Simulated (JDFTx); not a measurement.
**Energy of W along an even scaling of the cell**

System: W (Fm-3m, 1 atom in the cell).
Method: Kohn-Sham DFT of a periodic cell, PBE, PseudoDojo-SR-PBE-0.5-standard, no spin polarisation (JDFTx 1.7.0 (patched build)).

The 7 runs differ only in the geometry, by an even scaling of the cell at fixed fractional positions. The structure derives from an entry of the Crystallography Open Database.

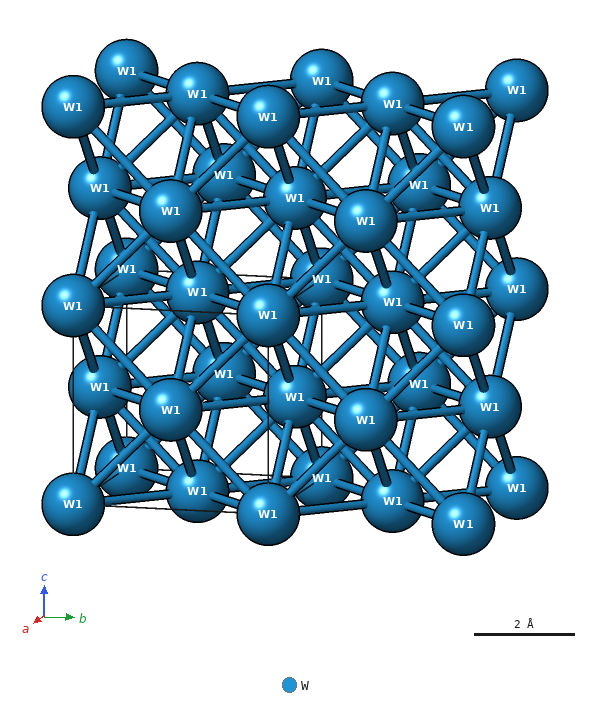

Figure 1. The structure of run 4 (ball-and-stick view of the cell 4 times as large as that of the calculation, set on its symmetry axes, repeated 1 × 2 × 2, seen slightly off an axis; atoms are numbered from 1 in the order of the input).

## Input of run 4
```
lattice \
    0.0000000000     3.8361440330     3.8361440330 \
    3.8361440330     0.0000000000     3.8361440330 \
    3.8361440330     3.8361440330     0.0000000000
coords-type Lattice
ion W      0.0000000000     0.0000000000     0.0000000000 1

ion-species pseudo/W.upf
elec-cutoff 37
elec-ex-corr gga-PBE
kpoint-folding 11 11 11
elec-smearing Fermi 0.0018374661
elec-n-bands 13
electronic-SCF nIterations 100 energyDiffThreshold 1e-08
electronic-minimize nIterations 30 energyDiffThreshold 1e-7
forces-output-coords Cartesian

dump-name run.$VAR
dump End Ecomponents EigStats BandEigs Kpoints Forces Stress ElecDensity Dtot KEdensity
```

Command:
```bash
jdftx -c 1 -i W.in -o W.out
```

Run 3 differs from it as follows:
```diff
-    0.0000000000     3.8361440330     3.8361440330 \
-    3.8361440330     0.0000000000     3.8361440330 \
-    3.8361440330     3.8361440330     0.0000000000
+    0.0000000000     3.8103973241     3.8103973241 \
+    3.8103973241     0.0000000000     3.8103973241 \
+    3.8103973241     3.8103973241     0.0000000000
```

## Results, with one run withheld

```tsv
run	volume per atom (Å³)	free energy per atom, from the lowest run given (meV)	pressure (GPa)
1	15.727	27.30	14.44
2	16.062	4.55	7.31
3	16.396	?	?
4	16.731	0.00	−4.83
5	17.065	15.41	−9.96
6	17.400	40.97	−14.53
7	17.735	75.57	−18.62
```

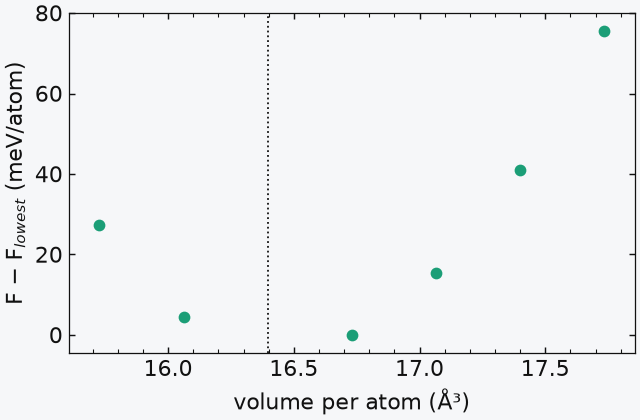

Figure 2. Free energy per atom of the runs given; the dotted line marks run 3.

Fit the runs given and predict run 3.

A cubic polynomial in V^(−2/3) (the Birch–Murnaghan form), fitted to the 6 runs given, misses them by at most 0.03 meV per atom. With x = V^(−2/3) − 0.15268 Å⁻², it reads F = 1.0042 − 5412.5 x + 1.4002e+06 x² + 2.319e+06 x³ (meV per atom). At run 3 it gives −4.05 meV per atom, and the run itself gives −4.06. The slope of the fit gives a pressure −dF/dV of 0.97 GPa there, and the run prints 0.91 GPa. The two needn't agree exactly: the fit is approximate, and the printed stress carries an error of its own. The fit has its minimum at 16.450 Å³ per atom, where V d²F/dV² gives 293 GPa: the bulk modulus at this level, since symmetry fixes the shape and the positions.

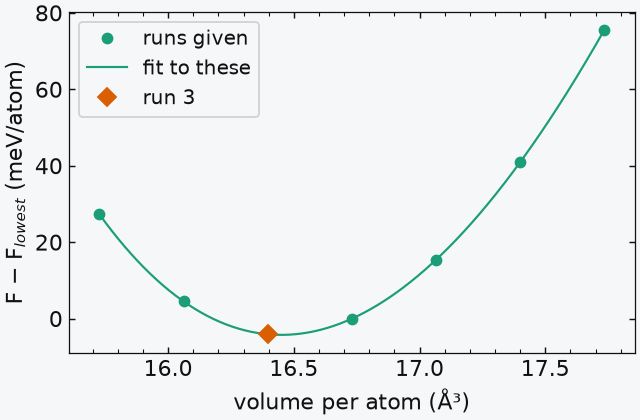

Figure 3. The fit and the withheld run.

## Some lines of the output (run 3)
```
[...]
unit cell volume = 110.647
     Etot =      -69.0071353026650343
        F =      -69.0074416933516375
	HOMO-LUMO gap: +0.002274
	Optical gap  : +0.012508 at state 14 ( [ +0.000000 +0.090909 -0.181818 ] spin 0 )
```

Notes: Spin–orbit coupling is left out, which matters for W.

Cost: 7 timed runs behind this (PBE equation of state) took 23 to 24 s of wall time each (median 24 s), on one thread of Arm Neoverse V1. The hosts were shared with other jobs, which can slow a run.
